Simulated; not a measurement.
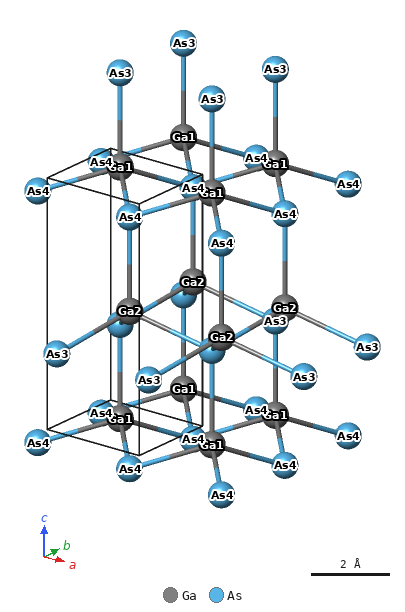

The starting point is a crystal of GaAs (set up in P6_3mc). Style: ball-and-stick. Shown: the cell of the calculation, repeated 2 × 2 × 1 with one cell outlined, slightly off an axis.

Theory: DFT PBE, scalar-relativistic, plane waves, PAW. Settings: plane-wave cutoff 420 eV; k-point mesh 12 × 12 × 6; occupations gaussian; smearing width 0.02 eV; no spin polarisation.

Change: The volume is changed by −9.0 %. The cell's shape and the atoms are relaxed at that volume.

The input:
```yaml
crystal:
  lattice:
    - [3.9224481356, 0.0, 0.0]
    - [-1.9612240678, 3.3969397305, 0.0]
    - [0.0, 0.0, 6.47121035]
  atoms:
    - { symbol: Ga, position: [0.3333333333, 0.6666666667, 1.0000908126] }
    - { symbol: Ga, position: [0.6666666667, 0.3333333333, 0.5000908126] }
    - { symbol: As, position: [0.3333333333, 0.6666666667, 0.3739091874] }
    - { symbol: As, position: [0.6666666667, 0.3333333333, 0.8739091874] }
basis:
  ecutwfc: 420
kpoints:
  mp_grid: { grid: [12, 12, 6] }
hamiltonian:
  xc: pbe
scf:
  occupations: { method: gaussian, width: 0.02 }
output:
  forces: true
  stress: true
  eigenvalues: true
relax:
  adjacent_minimum: "off"
  f_tol: 0.01
  max_steps: 30
  cell: { stress_tol: 0.1, fix: [volume] }
```

Run as
```bash
dft run input.yaml --threads 1 --pin off --max-ram 2560MiB --backend cpu --events-out ev --progress --plain --runs-dir out
```

Q: What is the effect?

A: Energy change: +43.9 meV per atom. Pressure: 0.0 GPa before, 7.2 GPa after. The drawn cell changes as follows: a = b 4.049 → 3.921 Å (−3.2 %), c 6.673 → 6.477 Å (−2.9 %); the volume changes by −9.0 %. No atom moves by more than 0.005 Å relative to the cell. Among the bonded contacts that change: As–Ga 2.497 → 2.418 Å, As–Ga 2.484 → 2.408 Å. The space group stays P6_3mc (No. 186).

The changed structure in the same view:

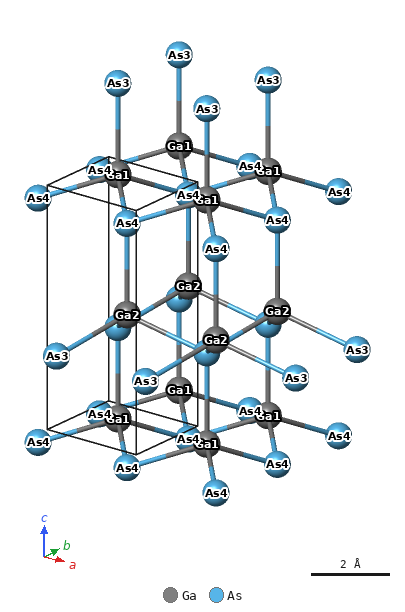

Wall-clock times with 4 atoms in the input: PBE fixed-volume relaxation, 68 s; PBE single point, 2.3 min. They ran on one thread of Arm Neoverse V1. The times give a sense of scale, and aren't a controlled comparison. The hosts were shared, and the program was a development build.
